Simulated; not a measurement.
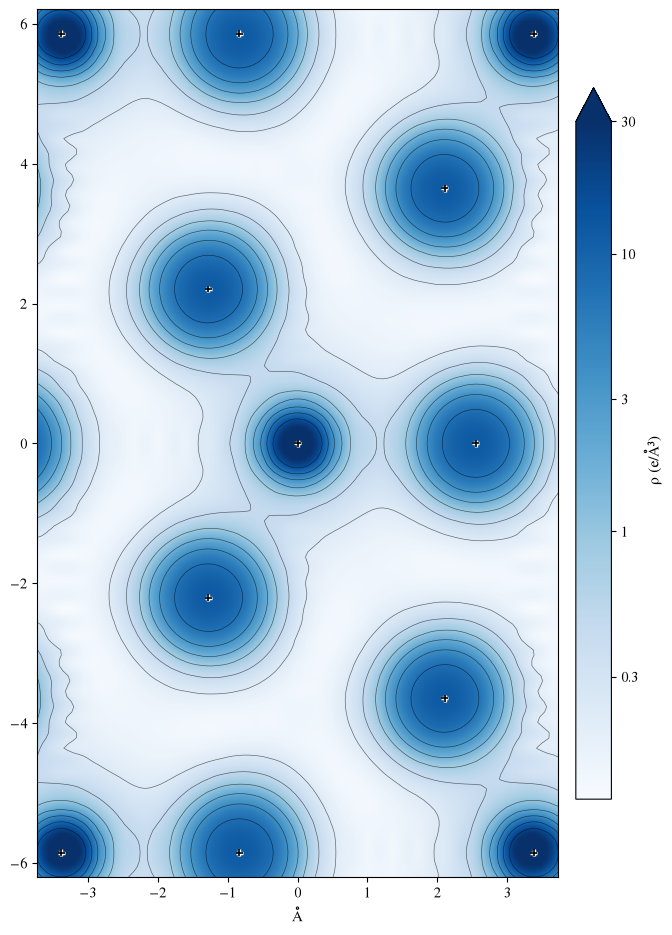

The valence electron density on a plane through atoms (crosses mark nuclei in the plane).

All numbers below come from an electronic-structure code, DFT PBEsol, scalar-relativistic, plane waves, PAW.

Candidates:
A. TiCdO3, a = 3.96 Å, b = 3.96 Å, c = 3.96 Å, α = 90.00°, β = 90.00°, γ = 90.00°. Space group Pm-3m; computed pressure about 5 GPa in this cell; spin-polarised.
B. GePt2, a = 6.76 Å, b = 3.46 Å, c = 11.71 Å, α = 90.00°, β = 90.00°, γ = 90.00°. Space group P-62m; a cell that goes back to a database of computed crystals (as listed there, or changed since), not necessarily the ambient phase.

**Which system is this?**

Candidate B: GePt2 on the (010) plane of the calculation cell, which holds Ge and Pt. Ge–Pt (2.55 Å): ρ is about 0.48 e/Å³ halfway.

Timing: one of the runs behind this, the PBEsol single point (5 atoms in its input), took 23 s of wall time on one thread of AMD EPYC 7B13 (Zen 3), with a peak memory of 0.5 GiB. The host was shared, so the time is rough. The program was a development build.
